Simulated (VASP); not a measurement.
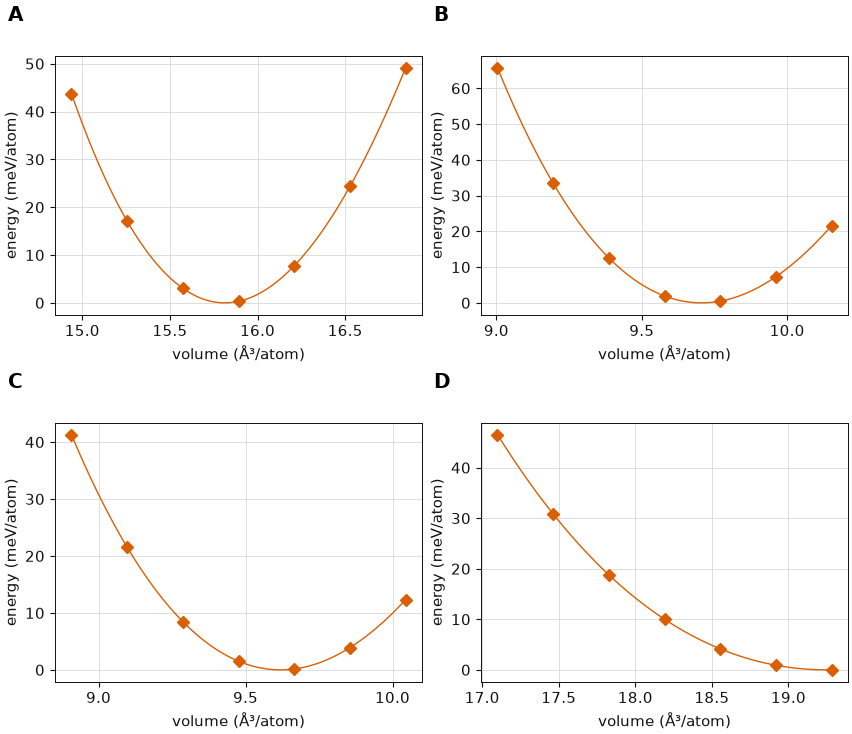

Each panel shows the energy against volume for one of these solids: BN, Fmm2 (No. 42); Ga, P2_1/m (No. 11); Mo, Im-3m (No. 229); WN₂, P-6m2 (No. 187).

Calculation (VASP 6.6.1): plane-wave DFT, no spin polarisation; energies at scaled volumes of the given cell, shape and fractions fixed, counted from the fit's minimum, third-order Birch-Murnaghan fit. Level: PBE.

Q: Which panel belongs to which solid?

A: A is Mo (energy from 0.31 meV/atom to 49.20 meV/atom, V0 15.81 Å³/atom, B0 262 GPa); B is WN₂ (energy from 0.49 meV/atom to 65.79 meV/atom, V0 9.705 Å³/atom, B0 363 GPa); C is BN (energy from 0.16 meV/atom to 41.32 meV/atom, V0 9.619 Å³/atom, B0 224 GPa); D is Ga (energy from 0.02 meV/atom to 46.55 meV/atom, V0 19.25 Å³/atom, B0 49.3 GPa).

For BN, limits of the calculation: the atomic fractions, and in a volume scan the shape, are frozen while scaling, which makes layered, chain and framework solids too stiff.

For Ga, limits of the calculation: the fit and the printed pressures may not fully agree, or the minimum may lie near the end of the range; the atomic fractions, and in a volume scan the shape, are frozen while scaling, which makes layered, chain and framework solids too stiff.

For WN₂, limits of the calculation: the atomic fractions, and in a volume scan the shape, are frozen while scaling, which makes layered, chain and framework solids too stiff.

Wall times: PBE single point (4 runs), 6 to 79 s each; PBE equation of state (28 runs), 7.1 s to 8.1 min each. They ran on one MPI rank of various AMD EPYC and Intel Xeon processors. Launch command: `mpirun -np 1 vasp_std > vasp.out`. Each time covers all that its run computed. The hosts were shared with other jobs, which can slow a run.
